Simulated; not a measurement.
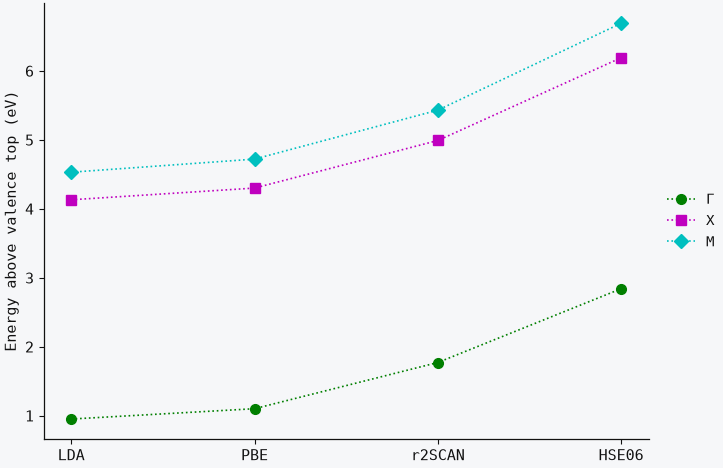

Lowest conduction level at each named k point, counted from the valence-band top at Γ, by several methods on one cell of rutile-type SnO$_{2}$, space group P4_2/mnm, 6 atoms in the cell, relaxed with r2SCAN; a = 4.760 Å, c = 3.200 Å (tetragonal axes). All runs are without spin-orbit coupling and carry no moments. The cell is at 8 GPa in PBE.

| method | program | Γ (eV) | X (eV) | M (eV) |
| --- | --- | --- | --- | --- |
| LDA | unnamed code | 0.95 | 4.13 | 4.53 |
| PBE | unnamed code | 1.10 | 4.30 | 4.72 |
| r2SCAN | unnamed code | 1.77 | 4.99 | 5.43 |
| HSE06 | unnamed code | 2.84 | 6.19 | 6.69 |

### Estimate the PBE0 values. It was run as: PBE0, built-in PAW set, 4×4×4 k mesh, 420 eV cutoff, fixed occupations.

PBE0 keeps the long-range exact exchange that HSE06 screens off, so it lies above HSE06, here by 0.72 eV at Γ. PBE0 gives 3.56 eV at Γ, 6.95 eV at X and 7.46 eV at M, which is +2.46 eV from PBE at Γ.

### Does PBE0 shift these levels rigidly from PBE?

The shifts are +2.46 eV at Γ, +2.65 eV at X and +2.74 eV at M, and at points that aren't plotted +2.93 eV (Z), +2.95 eV (R) and +2.73 eV (A): over the named points that both runs hold, a spread of 0.49 eV on a mean of 2.74 eV, so one shift describes them only roughly.

### How do the methods rank at Γ?

From low to high: LDA 0.95, PBE 1.10, r2SCAN 1.77, HSE06 2.84, PBE0 3.56 eV.

Settings. LDA: built-in PAW set, 6×6×8 k mesh, 420 eV cutoff, fixed occupations. PBE: built-in PAW set, 6×6×8 k mesh, 420 eV cutoff, Fermi-Dirac smearing of 0.02 eV. r2SCAN: built-in PAW set, 6×6×8 k mesh, 500 eV cutoff, fixed occupations. HSE06: built-in PAW set, 4×4×4 k mesh, 420 eV cutoff, fixed occupations.

These are five of the 7 methods that were run on this cell. LDA, r2SCAN, HSE06 and PBE0: the PAW data sets were made with another functional. LDA, GGA and most meta-GGA functionals understate gaps. HSE06 and PBE0: the k mesh is coarse, so the values aren't converged, least of all with exact exchange.

Wall-clock times with 6 atoms in the input: LDA single point, 4.6 s on 2 threads; PBE band structure, 5.9 s on 2 threads; r2SCAN single point, 9.3 s on 2 threads; HSE06 single point, 55 s on one NVIDIA H100 GPU, with 2 threads; PBE0 single point, 61 s on one NVIDIA H100 GPU, with 2 threads. They ran on 2 threads of AMD EPYC 7R13 (Zen 3), plus one NVIDIA H100 GPU for 2 of the runs. The times give a sense of scale, and aren't a controlled comparison. The hosts were shared, and the program was a development build.
